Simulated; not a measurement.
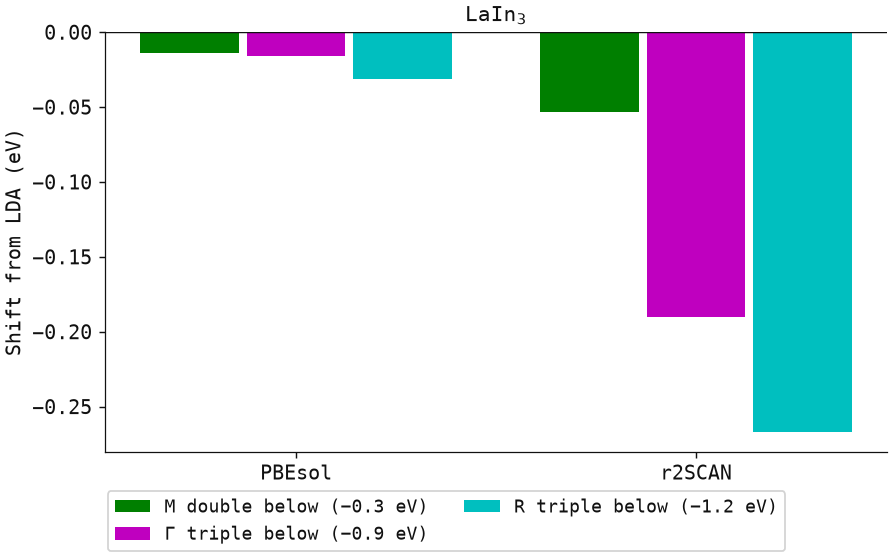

Levels near the Fermi level of LaIn₃, space group Pm-3m, 4 atoms in the cell (cubic a = 4.774 Å), a metal, by three methods on one cell, as shifts from LDA. Each level is counted from the Fermi level of its run and named by k point, degeneracy (spin aside) and side; the legend gives its LDA energy. The cell is at −4 GPa in LDA.

Question: Which method departs most from LDA, and how?

Answer: r2SCAN: it moves M double below by −0.05 eV, Γ triple below by −0.19 eV and R triple below by −0.27 eV. At these levels the other method stays within 0.03 eV of LDA.

| method | M double below (eV) | Γ triple below (eV) | R triple below (eV) |
| --- | --- | --- | --- |
| LDA | −0.26 | −0.91 | −1.16 |
| PBEsol | −0.28 | −0.92 | −1.19 |
| r2SCAN | −0.32 | −1.10 | −1.43 |

Settings. LDA: all-electron LAPW, 6×6×6 k mesh, Fermi-Dirac smearing of 0.05 eV. PBEsol: all-electron LAPW, 6×6×6 k mesh, Fermi-Dirac smearing of 0.05 eV. r2SCAN: all-electron LAPW, 6×6×6 k mesh, Fermi-Dirac smearing of 0.05 eV. No run carries moments or holds spin-orbit coupling.

Spin-orbit coupling is left out, which matters for La and In. The cell comes from a database of computed structures, and whether it is the stable form of this composition wasn't checked. The Fermi levels are those of this mesh and smearing.

Wall-clock times with 4 atoms in the input: LDA band structure, 8.1 s; PBEsol band structure, 8.2 s; r2SCAN band structure, 10 s. They ran on 4 threads of Arm Neoverse V1. Launch command: `dft run input.yaml --threads 4 --pin off --max-ram 12288MiB --backend cpu --events-out ev --progress --plain --runs-dir out`. This isn't a like-for-like benchmark. The hosts were shared with other jobs. The program was a development build.
